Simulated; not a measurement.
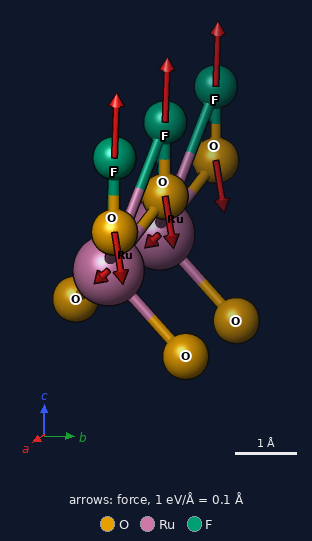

Starting geometry of a slab of composition Ru$_{5}$O$_{10}$F (cut from the P4_2/mnm phase) with the computed forces as red arrows. The picture is a ball-and-stick view of the atoms within 4.2 Å of the atom that moves most (axes of the 2 × 2 repeat of the cell, outlined in the plane, without the vacuum (origin shifted)), seen slightly off an axis.

Case: F put at a top O site. The slab is the (1 0 0) face of RuO2 with F on it. 7 atoms are held fixed.

Method: DFT PBE, scalar-relativistic, plane waves, PAW. Settings: plane-wave cutoff 420 eV; k-point mesh 9 × 7 × 1; occupations gaussian; smearing width 0.1 eV; no spin polarisation; dipole correction; atoms relaxed in a fixed cell; force threshold 0.03 eV/Å; at most 70 steps.

> What follows when this structure is relaxed?

It isn't relaxed: the largest force vector, on the F atom, is 11.24 eV/Å. The final displacements have little in common with the starting forces (cosine between the two patterns −0.17). The largest move is that of the F atom, 1.82 Å at 64° to the normal (−c side). Largest moves by element: F 1.82 Å, O 0.66 Å, Ru 0.14 Å. The cell doesn't change. Near-neighbour distances that change, for instance: F–O 1.240 → 2.302 Å, F–Ru 2.756 → 2.300 Å, O–Ru 1.904 → 2.051 Å, O–Ru 2.031 → 2.124 Å. Near contacts open: F–O (1.24 → 2.30 Å). The energy falls by 2.760 eV per cell of the calculation in 20 accepted moves (23 points after the start). Largest force component left free by the constraints: 11 eV/Å at the start, 0.0092 eV/Å at the end. The line search rejected the trial step at point 19 of the run, counted from 0. 2 steps only repeated the SCF at the same geometry. Cost: 13 min on 4 threads of Arm Neoverse V1, with other jobs on the host, peak memory 1.4 GiB.

Limits of the set-up: the cell has an odd number of electrons but was run without spin polarisation; the periodic images lie only 3.1 Å apart, so the values are limited by the cell's size.
